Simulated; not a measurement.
TiRh: several calculations on one system

### A change

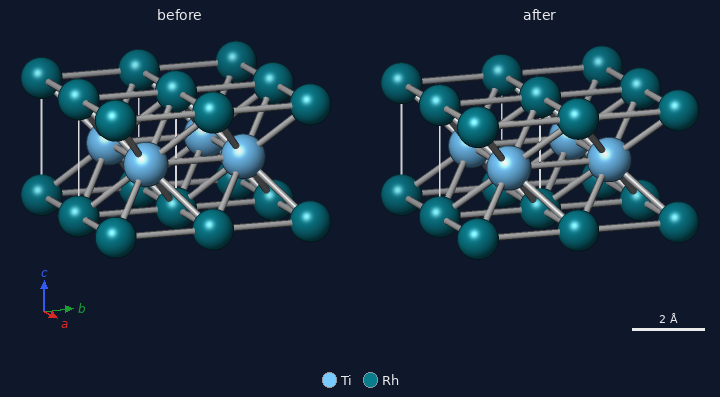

Left: crystalline TiRh (set up in P4/mmm). Right: the same structure after one change, at the same scale. Style: ball-and-stick. Shown: the cell of the calculation, repeated 2 × 2 × 1 with one cell outlined, slightly off an axis.

These are results of an electronic-structure code, DFT PBEsol, scalar-relativistic, plane waves, PAW, not measurements. (plane-wave cutoff 420 eV; k-point mesh 18 × 18 × 16; occupations gaussian; smearing width 0.1 eV; no spin polarisation)

**What was changed?**

Biaxial strain in the a–b plane, +3.0 %, is applied. The c axis and the atoms are relaxed.

**What does the change do?**

It costs 13.8 meV per atom. Pressure: 0.1 GPa before, −2.3 GPa after. The principal stresses (compression positive) are 0.0 GPa along c and −3.4 GPa across it. Both are metals. The volume changes by +1.4 %, with a = b 2.926 → 3.014 Å (+3.0 %), c 3.370 → 3.220 Å (−4.5 %). No atom moves by more than 0.005 Å relative to the cell. Among the bonded contacts that change: Ti–Ti 2.926 → 3.014 Å, Rh–Rh 2.926 → 3.014 Å. The space group stays P4/mmm (No. 123).

### Vibrations

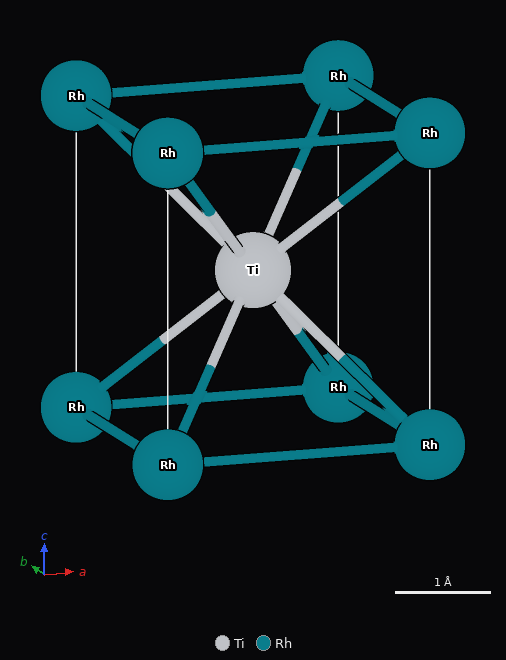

Lattice vibrations of solid TiRh at 1.02 times its rest volume, space group P4/mmm (No. 123), at the zone centre. A ball-and-stick model of the cell of the calculation, seen slightly off an axis.

Computed with an electronic-structure code, DFT LDA, scalar-relativistic, plane waves, PAW. (plane-wave cutoff 420 eV; k-point mesh 14 × 14 × 12; occupations fermi dirac; smearing width 0.15 eV; no spin polarisation)

The frequencies depend somewhat on the k-mesh and the smearing.

**List the optical modes.**

The calculation's cell holds 2 atoms, so there are 3 optical modes, in 2 levels. The optical modes span E_u + A₂u. No level is unstable.

```json
{"level": "1", "symmetry": "E_u", "frequency (cm⁻¹)": "178", "activity": "infrared-active"}
{"level": "2", "symmetry": "A₂u", "frequency (cm⁻¹)": "190", "activity": "infrared-active"}
```

The crystal is a metal, so free carriers screen the infrared response.

The modes drawn as arrows (one member of each degenerate set):

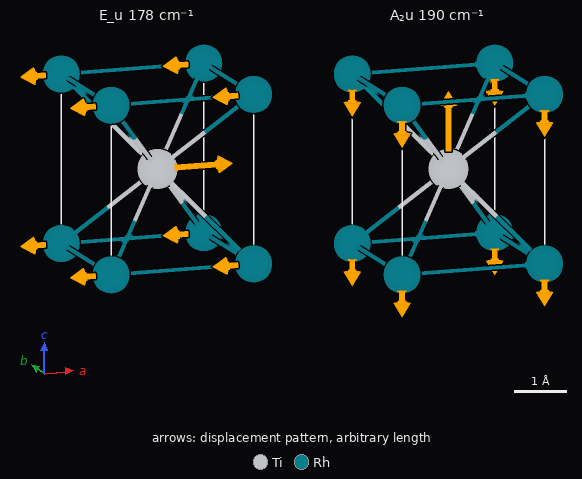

### One mode

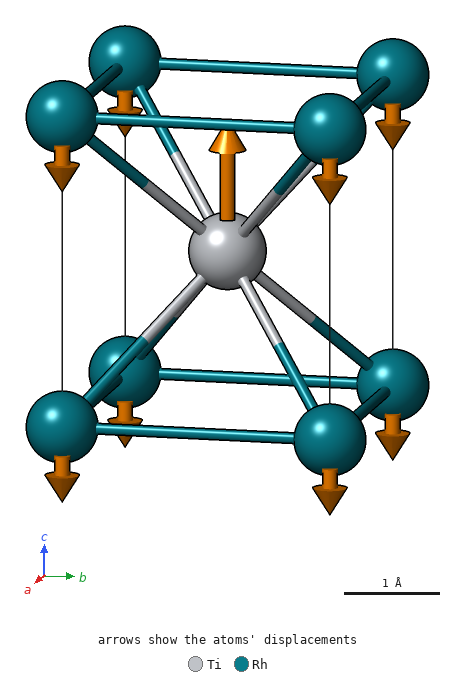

One vibrational mode of crystalline TiRh at the zone centre. Displacements are drawn as orange arrows; their common scale and sign are arbitrary. Style: ball-and-stick. Shown: the cell of the calculation, slightly off an axis.

These are results of an electronic-structure code, DFT LDA, scalar-relativistic, plane waves, PAW, not measurements.

The input:
```yaml
crystal:
  lattice:
    - [2.9018926595, 0.0, 0.0]
    - [0.0, 2.9018926595, 0.0]
    - [0.0, 0.0, 3.3451473721]
  atoms:
    - { symbol: Ti, position: [0.5, 0.5, 0.5] }
    - { symbol: Rh, position: [0.0, 0.0, 0.0] }
basis:
  ecutwfc: 420
kpoints:
  mp_grid: { grid: [14, 14, 12] }
hamiltonian:
  xc: lda
scf:
  occupations: { method: fermi_dirac, width: 0.15 }
output:
  eigenvalues: true
phonons:
  method: dfpt
  eigenvectors: true
```

Command:
```bash
dft run input.yaml --threads 1 --pin off --max-ram 3072MiB --backend cpu --events-out ev --progress --plain --runs-dir out
```

The frequencies depend somewhat on the k-mesh and the smearing.

Give the symmetry, activity and frequency of this mode.

Answer. This is the A₂u mode at 25.2 meV, the highest optical level, infrared-active by symmetry. The Ti sublattice moves against the Rh sublattice, along c; the kinetic energy is shared as Ti 68 %, Rh 32 %. The crystal is a metal, so free carriers screen the infrared response.

### Softest mode

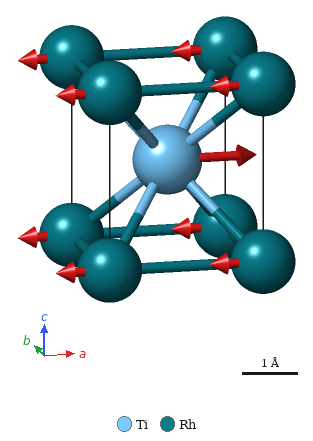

The lowest optical mode of a crystal of TiRh at 0.98 times its rest volume, space group P4/mmm (No. 123), at the zone centre. The red arrows give the relative displacements of the atoms. The picture is a ball-and-stick view of the cell of the calculation, seen slightly off an axis.

Level of theory: DFT LDA, scalar-relativistic, plane waves, PAW.

Input
```yaml
crystal:
  lattice:
    - [2.8808173726, 0.0, 0.0]
    - [0.0, 2.8808173726, 0.0]
    - [0.0, 0.0, 3.3263853894]
  atoms:
    - { symbol: Ti, position: [0.5, 0.5, 0.5] }
    - { symbol: Rh, position: [0.0, 0.0, 0.0] }
basis:
  ecutwfc: 420
kpoints:
  mp_grid: { grid: [14, 14, 12] }
hamiltonian:
  xc: lda
scf:
  occupations: { method: fermi_dirac, width: 0.15 }
output:
  eigenvalues: true
phonons:
  method: dfpt
  eigenvectors: true
```

Command:
```bash
dft run input.yaml --threads 1 --pin off --max-ram 3072MiB --backend cpu --events-out ev --progress --plain --runs-dir out
```

The frequencies depend somewhat on the k-mesh and the smearing.

Is the structure stable against all modes at this point?

Answer. Yes: this softest mode has a real frequency, and so have all others here. That speaks for this wave vector alone: the rest of the zone wasn't checked in this run. This is the E_u mode (doubly degenerate; one member of the set is drawn) at 198 cm⁻¹, the lowest optical level, infrared-active by symmetry. The Ti sublattice moves against the Rh sublattice, along a; the kinetic energy is shared as Ti 68 %, Rh 32 %. The crystal is a metal, so free carriers screen the infrared response.

Wall times, where recorded: PBEsol single point (2 atoms), 8.8 s on one thread of Arm Neoverse V2; PBEsol cell relaxation (2 atoms), 58 s on one thread of Arm Neoverse V2; LDA phonon run (3 runs), 99 s to 1.8 min each on one thread of Arm Neoverse V1. The times give a sense of scale, and aren't a controlled comparison. The hosts were shared, and the program was a development build.
